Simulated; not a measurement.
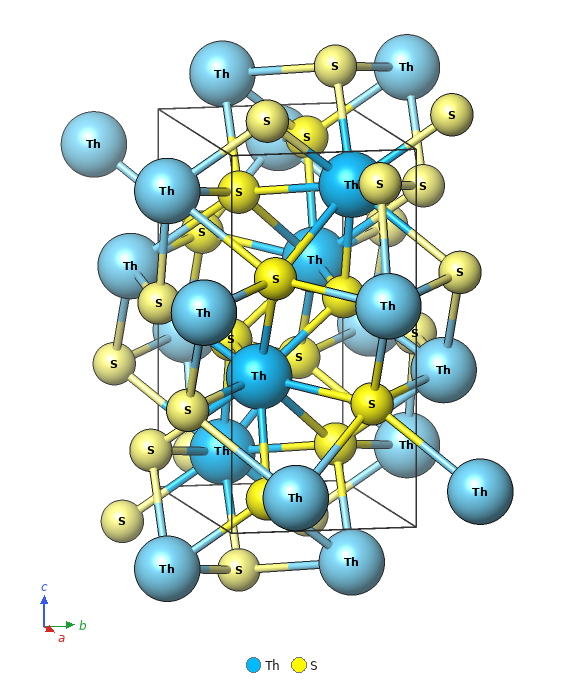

Ball-and-stick representation of a periodic structure, projected slightly off an axis. The simulation cell is outlined; an atom on or near a face, edge or corner is repeated at each equivalent position. Every bond is drawn to its end, so some atoms lie outside the box, in fainter colours.

```xyz
12
Lattice="7.3276 0.0000 0.0000 0.0000 4.3086 0.0000 0.0000 0.0000 8.6868" Properties=species:S:1:pos:R:3 pbc="T T T"
Th    1.8132    1.0772    1.0409
Th    1.8506    3.2315    5.3843
Th    5.4770    1.0772    3.3026
Th    5.5144    3.2315    7.6460
S     6.2995    1.0772    0.6063
S     4.6919    3.2315    4.9498
S     2.6357    1.0772    3.7371
S     1.0281    3.2315    8.0805
S     7.1100    1.0772    5.7872
S     3.8814    3.2315    1.4437
S     3.4462    1.0772    7.2431
S     0.2176    3.2315    2.8997
```

All computed values are from the program, DFT, PAW plane waves, r2SCAN. Settings: wavefunction cutoff 500 eV, k-grid 4×6×3, Fermi-Dirac smearing of 0.012 eV, no spin polarisation.

List the Bader charges.

Answer. Th +2.40 e; S -1.22 to -1.18 e.

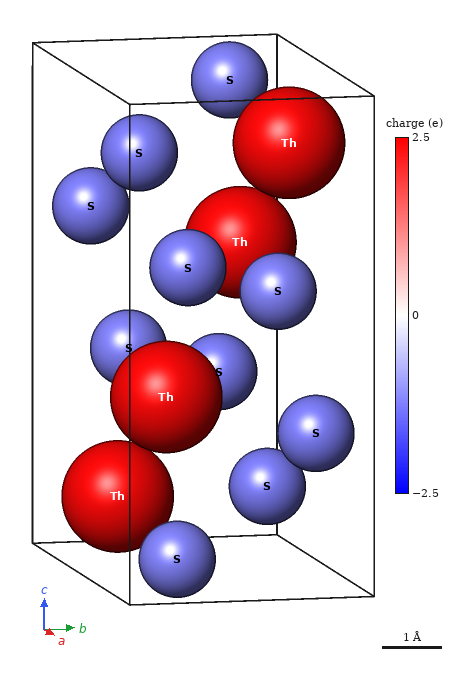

The atoms coloured by those charges.

The model is a structure as deposited in the Crystallography Open Database, scaled to 102.5 % of the listed volume; its atoms and cell weren't optimised. It was run through an electronic-structure code as a DFT input.

Cost: the run behind this (12 atoms in its input) needed 6.2 min of wall time on one thread (processor not recorded). The program was a development build.
